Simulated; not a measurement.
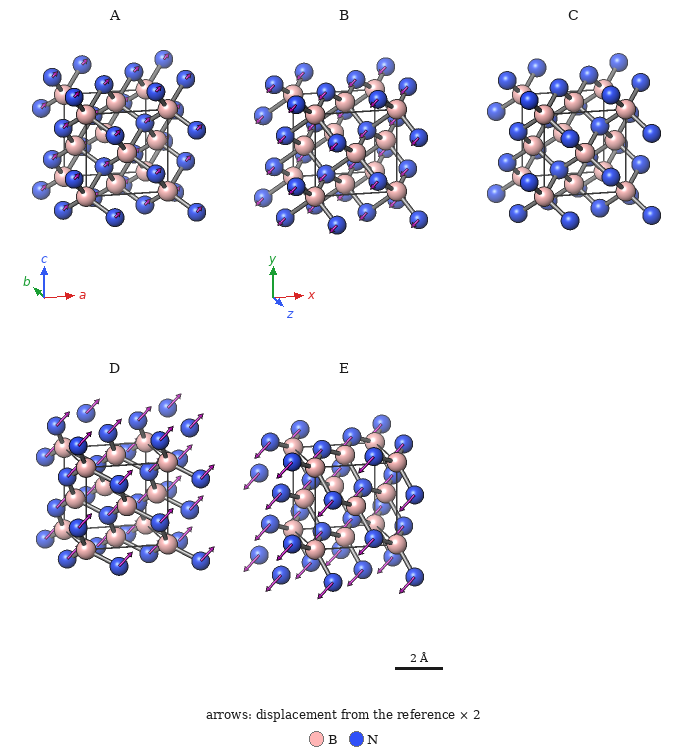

Energy scan for solid BN (F-43m), in which the whole N sublattice is shifted rigidly, along Cartesian [1 1 0], all else fixed. A ball-and-stick model of the conventional cell (4 times the calculation's cell), seen slightly off an axis. Purple arrows: displacements from the reference. Lengths and directions refer to the drawn axes.

These are results of DFT r2SCAN, scalar-relativistic, plane waves, PAW, not measurements. Set-up: plane-wave cutoff 500 eV; k-point mesh 12 × 12 × 12; occupations gaussian; smearing width 0.05 eV; no spin polarisation. Energies (free energies at the smearing named) are counted from the cell as listed in its source, which wasn't relaxed.

### Rank the frames from lowest to highest energy.

Lowest first: C (the displacement 0.00 Å, 0.00 eV/cell), A (the displacement 0.1875 Å, 0.41 eV/cell), B (the displacement −0.25 Å, 0.73 eV/cell), D (the displacement 0.4375 Å, 2.24 eV/cell), E (the displacement −0.50 Å, 2.94 eV/cell). Over the whole scan: the lowest computed point lies at the displacement 0.00 Å (0.00 eV/cell). The end points stand at 2.94 eV/cell (−0.50 Å) and 2.94 eV/cell (0.50 Å). A fit over the points gives a curvature at zero of about 24 eV/Å² per cell. The well is symmetric. At the highest point the shortest interatomic distance is 1.20 Å, against 1.57 Å in the reference. The distortion takes the space group from F-43m to Cm.

Timing: 9 of the runs behind this (r2SCAN single point; inputs of 2 atoms) took 7.2 to 35 s of wall time each (median 29 s), on one thread of AMD EPYC (Zen 3). Launch command: `dft run input.yaml --threads 1 --pin off --max-ram 2560MiB --backend cpu --events-out ev --progress --plain --runs-dir out`. The hosts were shared with other jobs. The program was a development build.
